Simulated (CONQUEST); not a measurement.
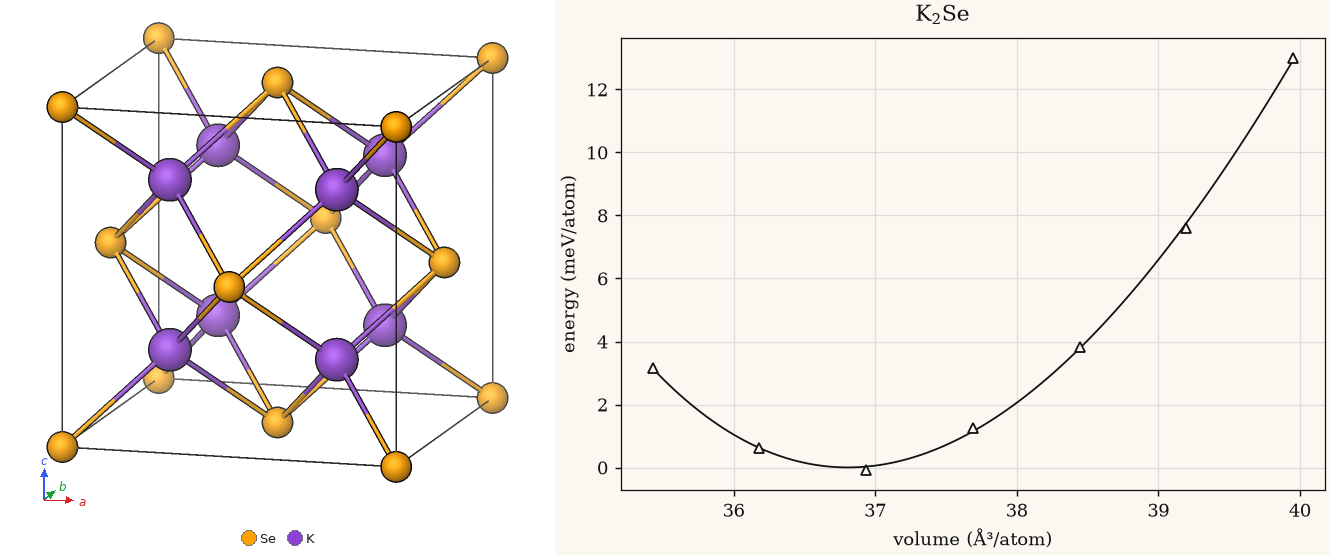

Plotted: energy against volume for K₂Se, space group Fm-3m (No. 225). The conventional cell is drawn beside the plot.

Structure:
```
Se K
1.0
     5.42775    0.00000    0.00000
     0.00000    5.42775    0.00000
     0.00000    0.00000    7.67600
Se K
2 4
Direct
  0.00000 0.00000 0.00000
  0.50000 0.50000 0.50000
  0.00000 0.50000 0.25000
  0.50000 0.00000 0.75000
  0.00000 0.50000 0.75000
  0.50000 0.00000 0.25000
```

Calculation (CONQUEST 1.3): DFT in numerical atomic orbitals with pseudopotentials, no spin polarisation; energies at scaled volumes of the given cell, shape and fractions fixed, counted from the fit's minimum, third-order Birch-Murnaghan fit. Level: PBEsol.

| setting | value |
| --- | --- |
| k mesh | 5×5×4 |
| occupations | Fermi–Dirac |
| smearing width | 0.05 eV |
| potentials | PseudoDojo NC PBEsol |
| program settings | basis DZP, grid points 60,60,72 |

This calculation gives: equilibrium volume 36.81 Å³/atom and bulk modulus 18.1 GPa.

Now Se is replaced by S on all its sites, which gives K₂S in the same structure. What happens?

The equilibrium volume falls from 36.81 to 32.95 Å³/atom (−10 %) and the bulk modulus rises from 18.1 to 21.0 GPa (+16 %).

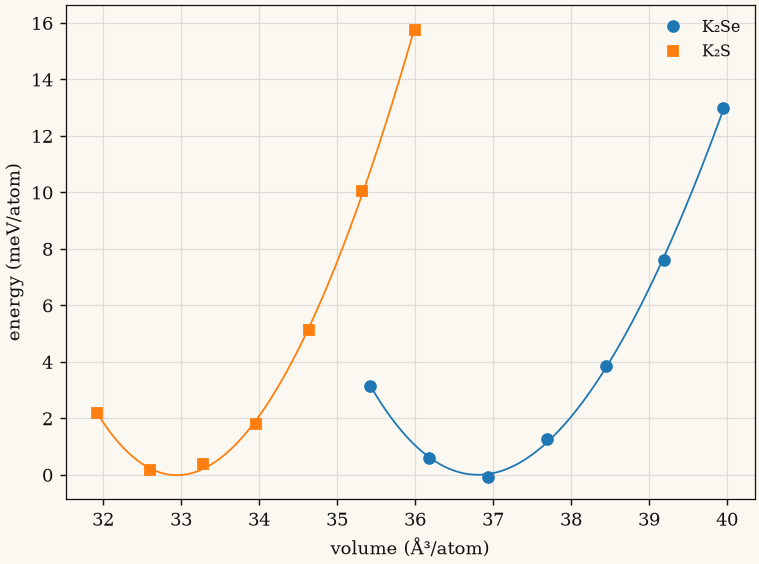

The two results together.

V0 and the bulk modulus come from third-order Birch–Murnaghan fits.

Run times: of two timed runs behind this (PBEsol equation of state), the shorter took 14 min of wall time and the longer 31 min, on one thread of Intel Xeon 6975P-C (Granite Rapids) or Intel Xeon Platinum 8259CL (Skylake/Cascade Lake). The hosts were shared with other jobs, which can slow a run.
